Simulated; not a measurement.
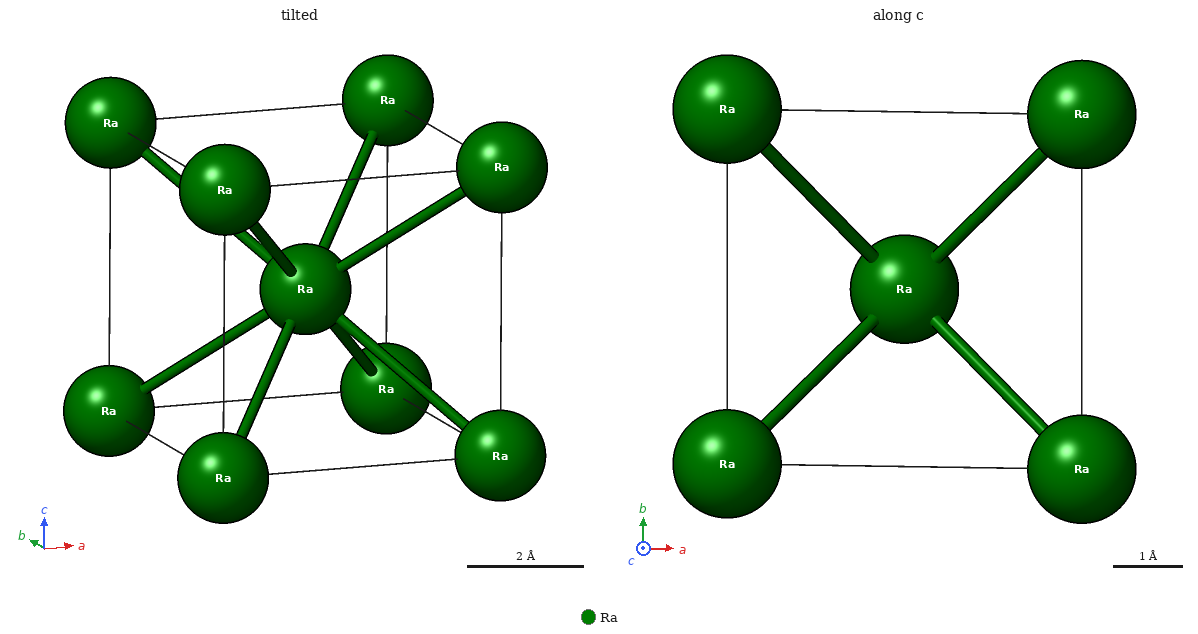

An orthographic ball-and-stick view of the structure, slightly off an axis and along the c axis. One drawn cell (a repeat of the simulation cell) is framed, with atoms on its boundary repeated.

How many atoms does the cell contain?

Answer. 2 (radium), counting shared atoms by their share.

Describe the coordination of Ra.

Answer. Eight Ra in a cubic arrangement at about 4.4 to 4.5 Å.

In how many dimensions do the bonds extend?

Answer. The bonds build a three-dimensional framework.

What structure would it have without the distortion?

Answer. Strictly the space group is R-3m (No. 166, within 0.01 Å). It is a distorted form of a body-centred cubic structure, space group Im-3m (No. 229) within 0.25 Å: body-centred cubic (W type).

The cell started as a structure as deposited in the Crystallography Open Database. The cell was then strained or its atoms displaced on purpose. It went into a calculation with the program.

Run time: the run behind this took 11 s of wall time on one thread (processor not recorded). The program was a development build.
